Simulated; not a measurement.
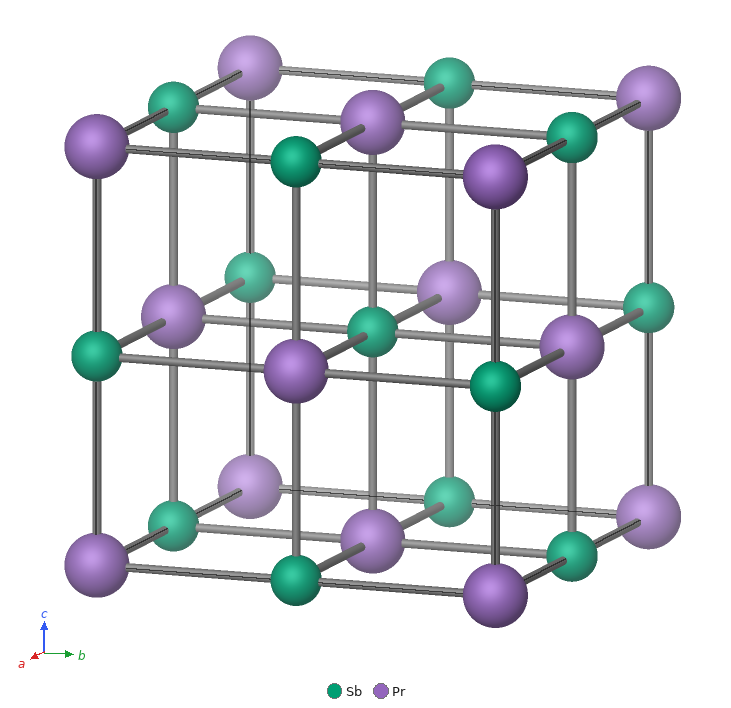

Structure drawing (ball-and-stick), viewed slightly off an axis. The lines enclose the conventional unit cell; boundary atoms appear with their images.

Q: Work out the formula from the picture.

A: PrSb. The cell holds 4 Pr, 4 Sb, counting shared atoms by their share.

Q: To which lattice type does it belong?

A: Face-centred cubic.

Q: What is the name of this structure type?

A: Rock salt (NaCl type).

Q: Which atoms are bonded to Sb?

A: Each Sb has six Pr in an octahedral arrangement.

Q: What is the topology of the bonding, in broad terms?

A: The bonds build a three-dimensional framework.

The model was built from a structure as deposited in the Crystallography Open Database. Earlier steps of the study may have refined or changed the cell and positions. It was set up as input for a calculation with the program.

Cost: the run behind this (2 atoms in its input) lasted 5.7 s of wall time on 2 threads of Intel Xeon 6975P-C (Granite Rapids), with a peak memory of 0.4 GiB. The host was shared, so the time is rough. The program was a development build.
